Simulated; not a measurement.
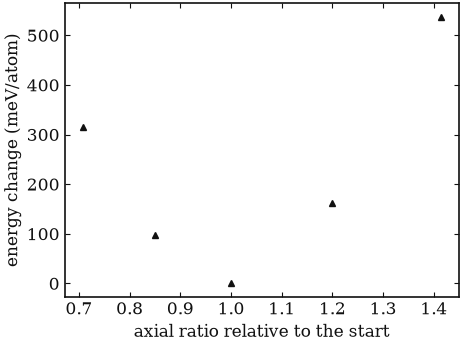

The plot gives the computed energy change against relative axial ratio.

Method: deformation of a crystal at fixed volume, lengths along the axis scaled against those across it, fractional coordinates fixed, by plane-wave density functional theory with PAW datasets, free energies less that of the undisturbed cell, pressure positive in compression; scalar-relativistic. Level: PBEsol, no spin polarisation.

For which of these solids was it computed?
A. HfN, F-43m (No. 216), 14.4 Å³/atom, path tetragonal
B. Al, Im-3m (No. 229), 16.1 Å³/atom, path tetragonal
C. W, Im-3m (No. 229), 16.3 Å³/atom, path trigonal

A, HfN: energy change from 0 meV/atom to 537 meV/atom. The others give: W, energy change from 0 meV/atom to 11796 meV/atom; Al, energy change from −100 meV/atom to 200 meV/atom.

For Al, limits of the calculation: reference crystal is not relaxed.

For HfN, limits of the calculation: no spin polarisation, a magnetic state may lie lower.

For W, limits of the calculation: atoms far too close at some points of the scan; reference crystal is not relaxed.

Timing: 29 of the runs behind this (PBEsol single point) took 2.9 s to 1.9 min of wall time each (median 13 s), on one thread of various AMD EPYC and Intel Xeon processors. The hosts were shared, so the times are rough. The program was a development build.
